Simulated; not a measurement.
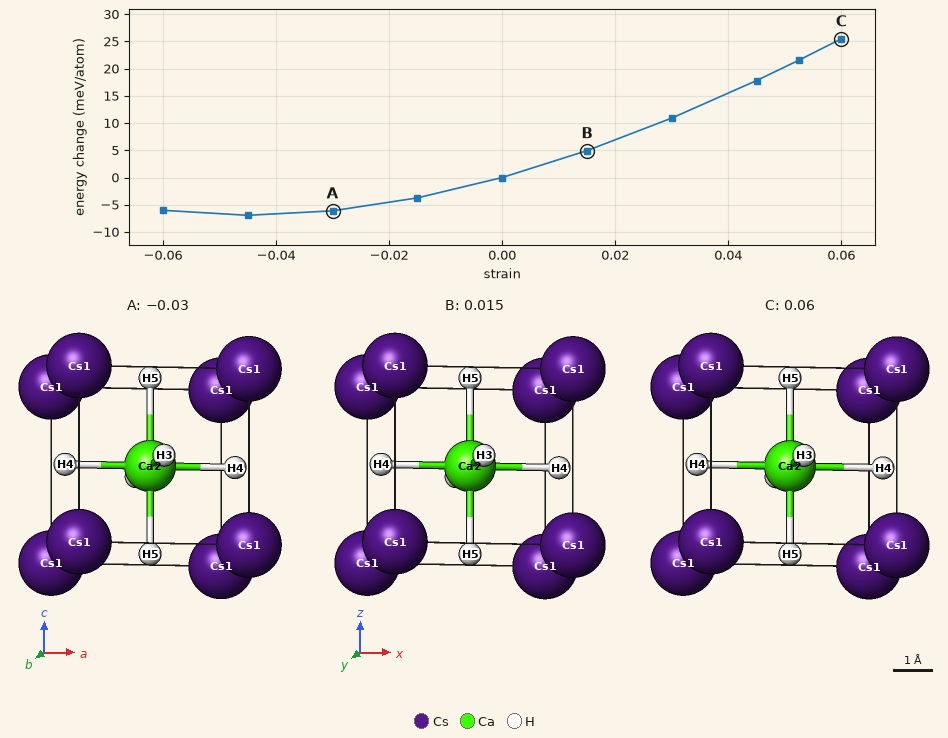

Energy scan for crystalline CsCaH$_{3}$ (Pm-3m), in which the cell is strained along x alone, with the atoms kept at their fractional coordinates. x, y and z are the Cartesian axes of the input. The lettered frames are marked on the plot. The picture is a ball-and-stick view of the cell of the calculation, seen along the b axis, with a slight tilt.

Theory: DFT LDA, scalar-relativistic, plane waves, PAW. Settings: plane-wave cutoff 420 eV; k-point mesh 6 × 6 × 6; occupations gaussian; smearing width 0.05 eV; no spin polarisation. Energies (free energies at the smearing named) are counted from the cell as listed in its source, which wasn't relaxed.

### Read off the main features of the energy profile.

Of the computed points the lowest is at the strain −0.045, −6.9 meV/atom. The unrelaxed reference is under a pressure of −2.4 GPa, which tilts the curve. The distortion takes the space group from Pm-3m to P4/mmm. At the strain −0.06 the cell of the drawing goes a 4.621 → 4.344 Å.

Time and hardware: 10 of the runs behind this (LDA single point; inputs of 5 atoms) took 1.9 to 3.6 s of wall time each (median 3.3 s), on one thread (processor not recorded). The program was a development build.
